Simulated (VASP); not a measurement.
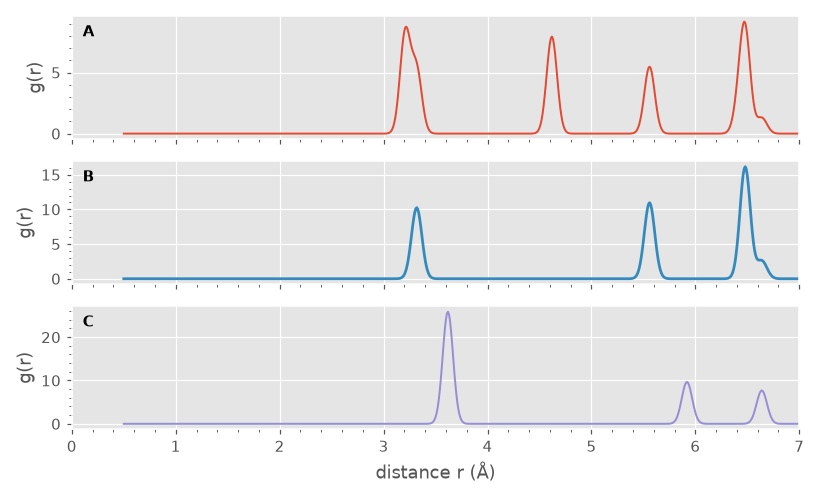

Element-resolved g(r), computed from the atomic positions of TlBi2, each distance broadened by a Gaussian of σ = 0.05 Å. Structure used: coordinates from a relaxation with VASP, VASP Kohn-Sham DFT of a periodic cell, PBEsol with D4, VASP PAW PBE potentials, recommended.

```
CELL_PARAMETERS angstrom
5.56405 0.00000 0.00000
-2.78202 4.81861 0.00000
0.00000 0.00000 3.31752
ATOMIC_POSITIONS crystal
Bi 0.33333 0.66667 0.50000
Bi 0.66667 0.33333 0.50000
Tl 0.00000 0.00000 0.00000
```

> Which pair of elements belongs to which panel?

panel A is Bi–Bi (first distance 3.21 Å); panel B is Tl–Tl (first distance 3.32 Å); panel C is Bi–Tl (first distance 3.62 Å).

> Tabulate the first and second shells, merging distances less than 0.12 Å apart and averaging over sites.

| pair | first shell (Å) | neighbours in it | second shell (Å) | neighbours in the second |
| --- | --- | --- | --- | --- |
| Bi–Bi | 3.21–3.32 | 5 Bi per Bi | 4.62 | 6 |
| Tl–Tl | 3.32 | 2 Tl per Tl | 5.56 | 6 |
| Bi–Tl | 3.62 | 6 Tl per Bi | 5.92 | 6 |

Cost: the PBEsol+D4 cell relaxation behind this (3 atoms in its input) took 6 min of wall time on one MPI rank of Intel Xeon 6975P-C (Granite Rapids). Launch command: `mpirun -np 1 vasp_std > vasp.out`. The host was shared with other jobs, which can slow a run.
